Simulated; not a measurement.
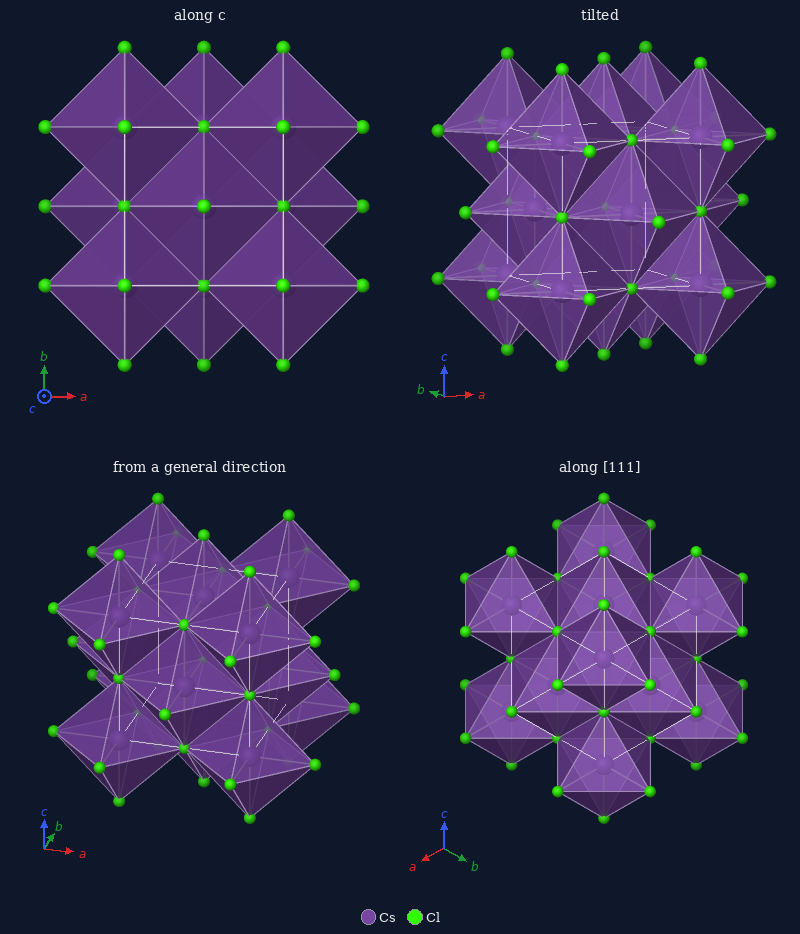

Polyhedral drawing of the structure, looking along the c axis, slightly off an axis, from a general direction and along [111]. The conventional unit cell is drawn as a box. Some neighbours outside the box are added.

The cell is given by a = 7.00 Å, b = 7.00 Å, c = 7.00 Å, α = 90.00°, β = 90.00°, γ = 90.00°.

The composition is CsCl.

To which lattice type does it belong?

Face-centred cubic.

Which space group does it belong to?

Fm-3m (No. 225), with Cs on 4a and Cl on 4b.

What structure family is shown?

Rock salt (NaCl type).

Give the coordination environment of Cs.

Six Cl in an octahedral arrangement at about 3.5 Å.

Identify the polyhedra and their connectivity.

The polyhedra are CsCl6 octahedra; they share corners and edges.

The cell started as a structure listed in the Materials Project. Earlier steps of the study may have refined or changed the cell and positions. It was run through an electronic-structure code as a DFT input.

The run behind this (2 atoms in its input) took 42 s of wall time on 2 threads of Arm Neoverse V1, with a peak memory of 0.96 GiB. The host was shared, so the time is rough. The program was a development build.
